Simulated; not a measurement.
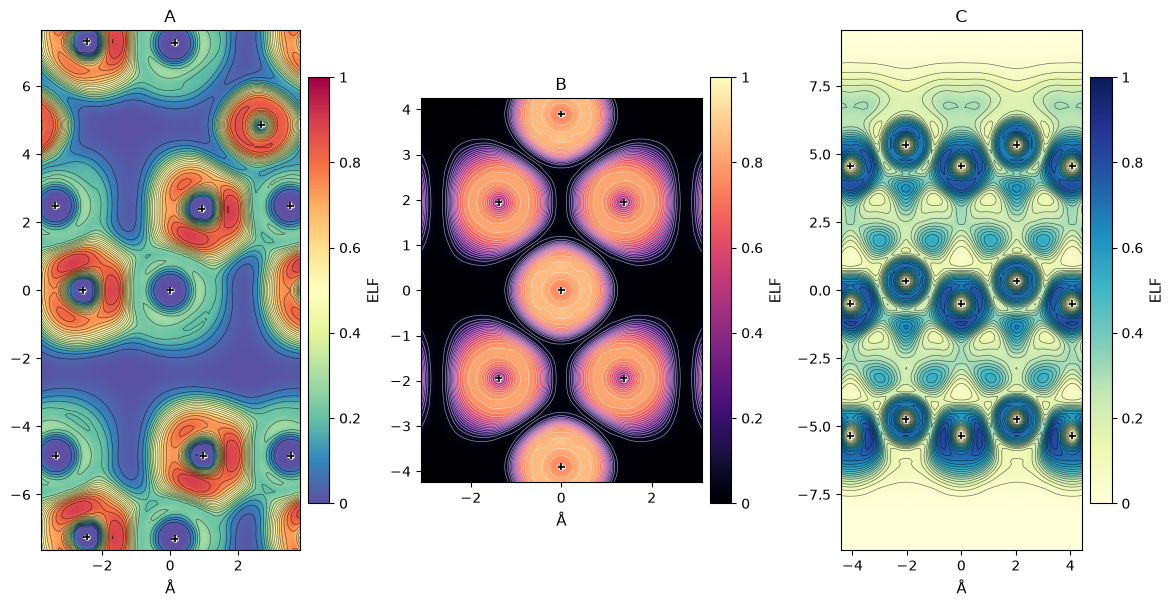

The electron localisation function of 3 systems, each on a plane through atoms (crosses mark nuclei in the plane).

Theory: DFT PBE, scalar-relativistic, plane waves, PAW.

System 1: WC (slab), the (11̄0) plane of the calculation cell, a cut from vacuum to vacuum. 

```cif
data_structure
_symmetry_space_group_name_H-M 'P 1'
_symmetry_Int_Tables_number 1
_cell_length_a 2.8471
_cell_length_b 2.9218
_cell_length_c 25.9648
_cell_angle_alpha 90.000
_cell_angle_beta 90.000
_cell_angle_gamma 90.000
_cell_volume 215.99
loop_
_atom_site_label
_atom_site_type_symbol
_atom_site_fract_x
_atom_site_fract_y
_atom_site_fract_z
_atom_site_occupancy
C1 C 0.50000 0.00000 0.29660 1
W1 W 0.00000 0.50000 0.31985 1
C2 C 0.50000 0.50000 0.38624 1
W2 W 0.00000 0.00000 0.41820 1
C3 C 0.50000 0.00000 0.48325 1
W3 W 0.00000 0.50000 0.51559 1
C4 C 0.50000 0.50000 0.58053 1
W4 W 0.00000 0.00000 0.61303 1
C5 C 0.50000 0.00000 0.67832 1
W5 W 0.00000 0.50000 0.70840 1
```

System 2: CaF2, the (101) plane of the conventional cell. Space group Fm-3m.

```cif
data_structure
_symmetry_space_group_name_H-M 'P 1'
_symmetry_Int_Tables_number 1
_cell_length_a 5.5104
_cell_length_b 5.5104
_cell_length_c 5.5104
_cell_angle_alpha 90.000
_cell_angle_beta 90.000
_cell_angle_gamma 90.000
_cell_volume 167.32
loop_
_atom_site_label
_atom_site_type_symbol
_atom_site_fract_x
_atom_site_fract_y
_atom_site_fract_z
_atom_site_occupancy
Ca1 Ca 0.00000 0.00000 0.00000 1
Ca2 Ca 0.50000 0.50000 0.00000 1
Ca3 Ca 0.50000 0.00000 0.50000 1
Ca4 Ca 0.00000 0.50000 0.50000 1
F1 F 0.25000 0.25000 0.25000 1
F2 F 0.75000 0.75000 0.25000 1
F3 F 0.75000 0.25000 0.75000 1
F4 F 0.25000 0.75000 0.75000 1
F5 F 0.75000 0.25000 0.25000 1
F6 F 0.25000 0.75000 0.25000 1
F7 F 0.25000 0.25000 0.75000 1
F8 F 0.75000 0.75000 0.75000 1
```

System 3: In8P8N (cell with a defect), the (011) plane of the calculation cell. Spin-polarised.

```
In P N
1.0
     0.00000    0.00000   -6.90505
    -4.20628    7.28548    0.00000
     8.41255    0.00000    0.00000
In P N
8 8 1
Direct
  0.50239 0.16601 0.33203
  0.48378 0.66667 0.33333
  0.50239 0.16601 0.83399
  0.50239 0.66797 0.83399
  0.99480 0.32501 0.16250
  0.99480 0.83750 0.16250
  0.99652 0.33333 0.66667
  0.99480 0.83750 0.67499
  0.12887 0.16924 0.33848
  0.11116 0.66667 0.33333
  0.12887 0.16924 0.83076
  0.12887 0.66152 0.83076
  0.61900 0.33721 0.16861
  0.61900 0.83139 0.16861
  0.62411 0.33333 0.66667
  0.61900 0.83139 0.66279
  0.87068 0.00000 0.00000
```

Q: Match each panel to its system.

A: Panel A is system 3, In8P8N: the plane holds In, P and N. In–N (2.52 Å): the ELF peaks at about 0.85 in the valence shell of N, 0.7 Å from its nucleus, and drops to about 0.15 between the two atoms; no shared electron pair shows on this line. Panel B is system 2, CaF2: the plane holds Ca and F. Ca–F (2.39 Å): the ELF is about 0.05 at the midpoint; a closed-shell, largely ionic contact. Panel C is system 1, WC: the plane holds C and W. W–C (2.13 Å): the ELF peaks at about 0.80 in the valence shell of C, 0.7 Å from its nucleus, and is about 0.35 at the midpoint.

Wall-clock times: PBE cell relaxation (3 atoms), 2.6 s on 4 threads of Arm Neoverse V1; PBE relaxation (2 runs, 10 to 17 atoms), 98 s to 2.9 min each on 1 to 4 threads of virtual AMD Turin (Zen 5). Launch command of the longest: `dft run input.yaml --threads 1 --pin off --max-ram 2560MiB --backend cpu --events-out ev --progress --plain --runs-dir out`. The times give a sense of scale, and aren't a controlled comparison. The hosts were shared, so the times are rough. The program was a development build.
